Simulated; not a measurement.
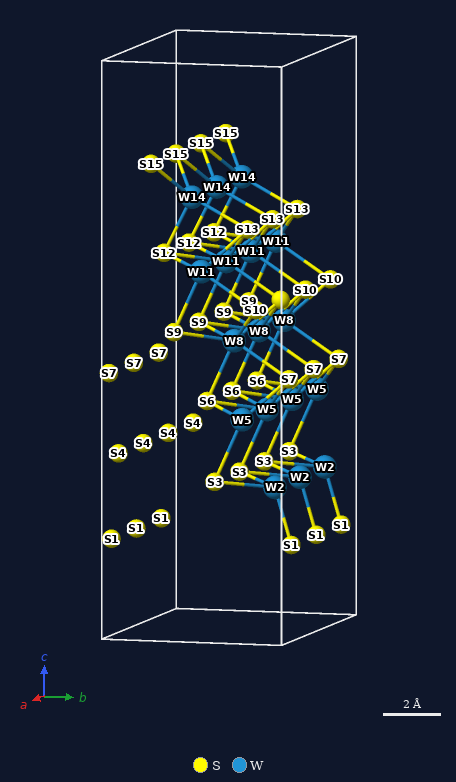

Fig. 1: The structure (ball-and-stick view of the 3 × 1 repeat of the cell, with the vacuum cut short, seen slightly off an axis; atoms are numbered from 1 in the order of the input). An atom can appear more than once, as a periodic image.

## Single-point calculation of WS2 (part 1 of 2)

The run: single-point calculation of WS2 (slab, 15 atoms in the cell). Method and program: DFT, PBEsol, plane waves, PAW, Ueff = 5 eV on W d, no spin polarisation.

The structure derives from an entry of the Crystallography Open Database. Figures and captions count atoms from 1; the log counts them from 0 in places.

Input:
```yaml
crystal:
  lattice:
    - [3.1476068056, 0.0, 0.0]
    - [0.0, 6.6245978954, 0.0]
    - [0.0, 0.0, 27.247120353]
  atoms:
    - { symbol: S, position: [0.5, -0.0142560216, 0.2517932365] }
    - { symbol: W, position: [0.5, 0.8946134216, 0.32632376] }
    - { symbol: S, position: [0.0, 0.6280114038, 0.3380670751] }
    - { symbol: S, position: [0.0, 0.0935123224, 0.3709904373] }
    - { symbol: W, position: [0.0, 0.7818718388, 0.4205728478] }
    - { symbol: S, position: [0.5, 0.5167554928, 0.4361970471] }
    - { symbol: S, position: [0.5, 0.9714543088, 0.4682707607] }
    - { symbol: W, position: [0.5, 0.6678744425, 0.5161746227] }
    - { symbol: S, position: [0.0, 0.4022822457, 0.5320026866] }
    - { symbol: S, position: [0.0, 0.8567706483, 0.5645240132] }
    - { symbol: W, position: [0.0, 0.5538752118, 0.6122145142] }
    - { symbol: S, position: [0.5, 0.277754936, 0.6279454386] }
    - { symbol: S, position: [0.5, 0.742109997, 0.662248785] }
    - { symbol: W, position: [0.5, 0.4325475618, 0.7019146056] }
    - { symbol: S, position: [0.0, 0.2752080484, 0.7509408637] }
basis:
  ecutwfc: 420
kpoints:
  mp_grid: { grid: [8, 4, 1] }
hamiltonian:
  xc: pbesol
  hubbard: { sites: [{ species: W, l: d, u_eff: 5.0 }], double_counting: fll }
scf:
  occupations: { method: gaussian, width: 0.05 }
  eigensolver: { kind: davidson }
output:
  forces: true
  eigenvalues: true
efield:
  axis: 3
  dipole_correction: true
  ramp_width: 0.04
```

Machine: 2 threads of Arm Neoverse V2, 24 GiB of memory available, shared host.

Launch command:
```bash
dft run input.yaml --threads 2 --pin off --max-ram 5120MiB --backend cpu --events-out ev --progress --plain --runs-dir out
```

The program's output:
```
S: projections on atomic orbitals take those of the free atom [Ne] 3s2 3p4, of charge +0.00 (hamiltonian.pseudopotentials.projection_atoms); the dataset's partial waves leave at most 1.6e-7 of an orbital's norm unspanned inside its sphere
W: projections on atomic orbitals take those of the free atom [Kr 4d10 4f14] 5s2 5p6 5d4 6s2, of charge +0.00 (hamiltonian.pseudopotentials.projection_atoms); the dataset's partial waves leave at most 6.5e-5 of an orbital's norm unspanned inside its sphere
Engine: dft, aarch64-unknown-linux-gnu
Pseudopotentials: kind: paw
Pseudopotential: S, paw, valence charge 6, recommended cutoff 420 eV (normal), S.paw
Pseudopotential: W, paw, valence charge 14, recommended cutoff 420 eV (normal), W.paw
Functional definition: PBEsol
  exchange = pbesol_x
  correlation = pbesol_c
davidson cushion auto → off  (block headroom 15 ≥ Hubbard manifold empty extent 15; pin scf.eigensolver.cushion to override)
Crystal: 15 atoms, lattice volume = 568.147 Å³
Basis set: ecut = 420 eV, 11151 PW (Γ), exchange–correlation on 48×90×384 points (8 copies of the dense FFT grid, shifted against one another)
Bands: 80, of which v1, the nominal top of the filled ones, is band 65 counted from 1 (64 counted from 0)
Symmetry: 2 space group operations
Space group: Pm (ITA 6), of the structure as read, at distance tolerance 8.3e-5 Å
k-points: 15 of 32 (time reversal used)
Non-local potential: S, projectors of the file, l = 0: 2, l = 1: 2, l = 2: 2
Non-local potential: W, projectors of the file, l = 0: 3, l = 1: 2, l = 2: 2, l = 3: 1
PAW form: soft (Blöchl's): semilocal exchange-correlation on the pseudo side does not see the compensation charge
PAW frozen core: S, regenerated for the run's functional, and the local potential with it (the file was generated under x = pbe(κ = 0.804, μ = 0.2195149727645171), c = pbe(β = 0.06672455060314922))
PAW frozen core: W, regenerated for the run's functional, and the local potential with it (the file was generated under x = pbe(κ = 0.804, μ = 0.2195149727645171), c = pbe(β = 0.06672455060314922))
PAW one-centre angular grid: S, 110 points (default); XC on 64 Gauss nodes
PAW one-centre angular grid: W, 590 points (default); XC on 64 Gauss nodes
Initial density: superposition of atomic densities (neutral atoms: chi_scale 0, normalization atom)
Initial wavefunctions: pseudopotential atomic-orbital guess
Functional: x = pbesol(κ = 0.804, μ = 0.12345679012345678), c = pbesol(β = 0.046)
iter 1 solved again at ethr=7.54e-3 eV; its pass at ethr=1.00e-1 eV (dr2=9.81e0 eV) is discarded
SCF iter   1: F=—  HF=-60112.083628 eV  |F-HF|=—  |Δ(HF+E_count)|=         —  Δρ=3.78e-2  dr2=9.81e0  ethr=7.54e-3  p=-0.000 e·Å  D=-5.93e-7 V/Å  ΔV_dip=0.00 eV  dr2_dipole=3.17e-1  V_vac-E_F(+/−)=5.83/5.83 eV  ⟨swp⟩=3.1  Hψ=5958  notcnv=0
efield: sawtooth ramp at fractional position 0.9814 (placed from the atoms, in the widest stretch of the axis that holds none; the zero of the levels goes with the place), width 0.0400; the density the first Hamiltonian is built on has a dipole p = -0.000 e·Å; the dipole correction subtracts the counter field D = -5.93e-7 V/Å, which shifts the + side's vacuum level by +0.00 eV against the − side's; the planar-averaged density in the ramp window peaks in size at 9.1e-7 e/Å³
preconditioner: auto → LDOS  [insulator: Δε(μ)=0.081 eV  Ē_g=8.522 eV  σ=0.050 eV  W_gap=0.74  n_scr=84 (ndim 8)  ℏωp=14.8 eV  f_vac=0.456  D(μ)=2.76/eV (n_scr^D=8)  ε∞_Penn≈4.0  β→1.0]
SCF iter   2: F=—  HF=-60113.508006 eV  |F-HF|=—  |Δ(HF+E_count)|=    1.42e0  Δρ=3.86e-2  dr2=1.64e1  ethr=7.54e-3  p=0.033 e·Å  D=1.05e-2 V/Å  ΔV_dip=-0.29 eV  dr2_dipole=5.83e-2  V_vac-E_F(+/−)=4.97/5.26 eV  ⟨swp⟩=5.9  Hψ=3823  notcnv=0  defer=5
SCF iter   3: F=—  HF=-60112.233400 eV  |F-HF|=—  |Δ(HF+E_count)|=    1.27e0  Δρ=2.26e-2  dr2=2.88e1  ethr=7.54e-3  p=0.277 e·Å  D=8.82e-2 V/Å  ΔV_dip=-2.40 eV  dr2_dipole=1.82e1  V_vac-E_F(+/−)=3.89/6.30 eV  ⟨swp⟩=7.1  Hψ=3726  notcnv=0  recentre
SCF iter   4: F=—  HF=-60110.682006 eV  |F-HF|=—  |Δ(HF+E_count)|=    1.55e0  Δρ=8.19e-3  dr2=1.14e0  ethr=7.54e-3  p=-0.038 e·Å  D=-1.21e-2 V/Å  ΔV_dip=0.33 eV  dr2_dipole=3.45e-1  V_vac-E_F(+/−)=5.40/5.07 eV  ⟨swp⟩=5.7  Hψ=2768  notcnv=0  defer=27
SCF iter   5: F=—  HF=-60110.640507 eV  |F-HF|=—  |Δ(HF+E_count)|=   4.15e-2  Δρ=4.23e-3  dr2=2.69e-1  ethr=8.77e-4  p=0.031 e·Å  D=9.90e-3 V/Å  ΔV_dip=-0.27 eV  dr2_dipole=8.69e-2  V_vac-E_F(+/−)=5.28/5.55 eV  ⟨swp⟩=5.9  Hψ=2965  notcnv=0  defer=25
SCF iter   6: F=—  HF=-60110.664072 eV  |F-HF|=—  |Δ(HF+E_count)|=   2.36e-2  Δρ=2.75e-3  dr2=1.83e-1  ethr=2.07e-4  p=0.022 e·Å  D=6.87e-3 V/Å  ΔV_dip=-0.19 eV  dr2_dipole=6.77e-2  V_vac-E_F(+/−)=5.29/5.48 eV  ⟨swp⟩=6.5  Hψ=2971  notcnv=0  defer=22
SCF iter   7: F=—  HF=-60110.653713 eV  |F-HF|=—  |Δ(HF+E_count)|=   1.04e-2  Δρ=1.43e-3  dr2=6.61e-2  ethr=1.41e-4  p=0.038 e·Å  D=1.21e-2 V/Å  ΔV_dip=-0.33 eV  dr2_dipole=3.39e-2  V_vac-E_F(+/−)=5.17/5.50 eV  ⟨swp⟩=6.4  Hψ=2846  notcnv=0  defer=5
SCF iter   8: F=—  HF=-60110.652288 eV  |F-HF|=—  |Δ(HF+E_count)|=   1.42e-3  Δρ=7.81e-4  dr2=2.04e-2  ethr=5.09e-5  p=0.049 e·Å  D=1.57e-2 V/Å  ΔV_dip=-0.43 eV  dr2_dipole=1.26e-2  V_vac-E_F(+/−)=5.08/5.51 eV  ⟨swp⟩=4.3  Hψ=2283  notcnv=0  defer=28
SCF iter   9: F=—  HF=-60110.653002 eV  |F-HF|=—  |Δ(HF+E_count)|=   7.14e-4  Δρ=5.23e-4  dr2=4.71e-3  ethr=1.57e-5  p=0.056 e·Å  D=1.77e-2 V/Å  ΔV_dip=-0.48 eV  dr2_dipole=4.83e-6  V_vac-E_F(+/−)=5.05/5.53 eV  ⟨swp⟩=5.2  Hψ=2422  notcnv=0  defer=26
SCF iter  10: F=—  HF=-60110.653303 eV  |F-HF|=—  |Δ(HF+E_count)|=   3.02e-4  Δρ=4.14e-4  dr2=7.57e-3  ethr=3.62e-6  p=0.059 e·Å  D=1.88e-2 V/Å  ΔV_dip=-0.51 eV  dr2_dipole=4.82e-3  V_vac-E_F(+/−)=5.03/5.54 eV  ⟨swp⟩=4.3  Hψ=2566  notcnv=0  defer=17  recentre
SCF iter  11: F=—  HF=-60110.652966 eV  |F-HF|=—  |Δ(HF+E_count)|=   3.38e-4  Δρ=3.07e-4  dr2=6.78e-4  ethr=3.62e-6  p=0.056 e·Å  D=1.78e-2 V/Å  ΔV_dip=-0.49 eV  dr2_dipole=1.04e-5  V_vac-E_F(+/−)=5.05/5.53 eV  ⟨swp⟩=3.0  Hψ=2229  notcnv=0  defer=3
SCF iter  12: F=—  HF=-60110.653543 eV  |F-HF|=—  |Δ(HF+E_count)|=   5.77e-4  Δρ=1.55e-4  dr2=6.46e-4  ethr=5.22e-7  p=0.055 e·Å  D=1.75e-2 V/Å  ΔV_dip=-0.48 eV  dr2_dipole=7.04e-5  V_vac-E_F(+/−)=5.06/5.53 eV  ⟨swp⟩=3.3  Hψ=2658  notcnv=0  defer=2
SCF iter  13: F=—  HF=-60110.653477 eV  |F-HF|=—  |Δ(HF+E_count)|=   6.52e-5  Δρ=7.50e-5  dr2=1.70e-4  ethr=4.97e-7  p=0.056 e·Å  D=1.78e-2 V/Å  ΔV_dip=-0.48 eV  dr2_dipole=1.12e-4  V_vac-E_F(+/−)=5.05/5.53 eV  ⟨swp⟩=3.1  Hψ=2325  notcnv=0  defer=1
SCF iter  14: F=—  HF=-60110.653488 eV  |F-HF|=—  |Δ(HF+E_count)|=   1.01e-5  Δρ=5.18e-5  dr2=7.50e-5  ethr=1.31e-7  p=0.055 e·Å  D=1.74e-2 V/Å  ΔV_dip=-0.47 eV  dr2_dipole=3.88e-5  V_vac-E_F(+/−)=5.05/5.53 eV  ⟨swp⟩=3.0  Hψ=2255  notcnv=0
SCF iter  15: F=—  HF=-60110.653484 eV  |F-HF|=—  |Δ(HF+E_count)|=   3.11e-6  Δρ=2.73e-5  dr2=2.65e-5  ethr=5.77e-8  p=0.055 e·Å  D=1.75e-2 V/Å  ΔV_dip=-0.48 eV  dr2_dipole=1.57e-5  V_vac-E_F(+/−)=5.05/5.53 eV  ⟨swp⟩=2.2  Hψ=2184  notcnv=0
SCF iter  16: F=—  HF=-60110.653485 eV  |F-HF|=—  |Δ(HF+E_count)|=   5.05e-7  Δρ=1.40e-5  dr2=3.02e-6  ethr=2.04e-8  p=0.055 e·Å  D=1.76e-2 V/Å  ΔV_dip=-0.48 eV  dr2_dipole=1.42e-6  V_vac-E_F(+/−)=5.05/5.53 eV  ⟨swp⟩=2.0  Hψ=2181  notcnv=0
SCF iter  17: F=—  HF=-60110.653486 eV  |F-HF|=—  |Δ(HF+E_count)|=   9.71e-7  Δρ=9.34e-6  dr2=1.50e-6  ethr=2.32e-9  p=0.055 e·Å  D=1.76e-2 V/Å  ΔV_dip=-0.48 eV  dr2_dipole=2.89e-8  V_vac-E_F(+/−)=5.05/5.53 eV  ⟨swp⟩=4.1  Hψ=2624  notcnv=0
SCF iter  18: F=—  HF=-60110.653486 eV  |F-HF|=—  |Δ(HF+E_count)|=   9.17e-8  Δρ=5.55e-6  dr2=2.85e-7  ethr=1.15e-9  p=0.055 e·Å  D=1.76e-2 V/Å  ΔV_dip=-0.48 eV  dr2_dipole=7.90e-10  V_vac-E_F(+/−)=5.05/5.53 eV  ⟨swp⟩=3.3  Hψ=2526  notcnv=0
SCF iter  19: F=—  HF=-60110.653486 eV  |F-HF|=—  |Δ(HF+E_count)|=   1.65e-7  Δρ=4.30e-6  dr2=3.15e-7  ethr=2.19e-10  p=0.055 e·Å  D=1.76e-2 V/Å  ΔV_dip=-0.48 eV  dr2_dipole=5.88e-9  V_vac-E_F(+/−)=5.05/5.53 eV  ⟨swp⟩=3.9  Hψ=2702  notcnv=0
SCF iter  20: F=-60110.653486 eV  HF=-60110.653486 eV  |F-HF|=4.75e-8  |Δ(HF+E_count)|=   3.06e-9  Δρ=1.94e-6  dr2=3.57e-8  ethr=2.19e-10  p=0.055 e·Å  D=1.76e-2 V/Å  ΔV_dip=-0.48 eV  dr2_dipole=1.39e-9  V_vac-E_F(+/−)=5.05/5.53 eV  ⟨swp⟩=2.5  Hψ=2193  notcnv=0
SCF 1 converged in 20 iterations: F = -60110.653486 eV  dr2 = 3.57e-8
  Residual-converged pass: ⟨swp⟩=4.0  Hψ=2927  notcnv=0  max |occ|·‖R‖ = 6.3e-6 eV (tolerance 6.7e-6 eV)  dr2=2.84e-8  dr2_onsite=3.03e-9  max |Δocc| = 1.7e-10
  greatest PAW one-centre occupation: 1.000 electrons in one spin orbital (limit 2), on the W atom at site 1 (counted from 0), in its partial waves of l = 0
```

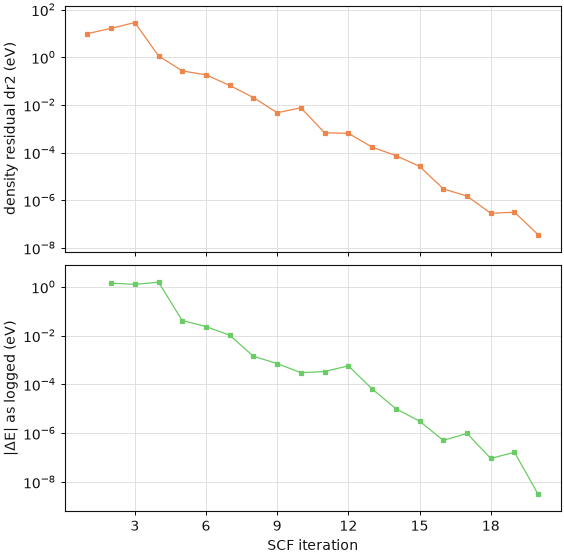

Fig. 2: Convergence of the self-consistent field: density residual dr2 and size of the energy change against the SCF iteration. The residual falls almost steadily, with no more than small rises.

Cost: the run behind this (15 atoms in its input) took 85 s on 2 threads of Arm Neoverse V2. The machine was shared with other jobs. The program was a development build.
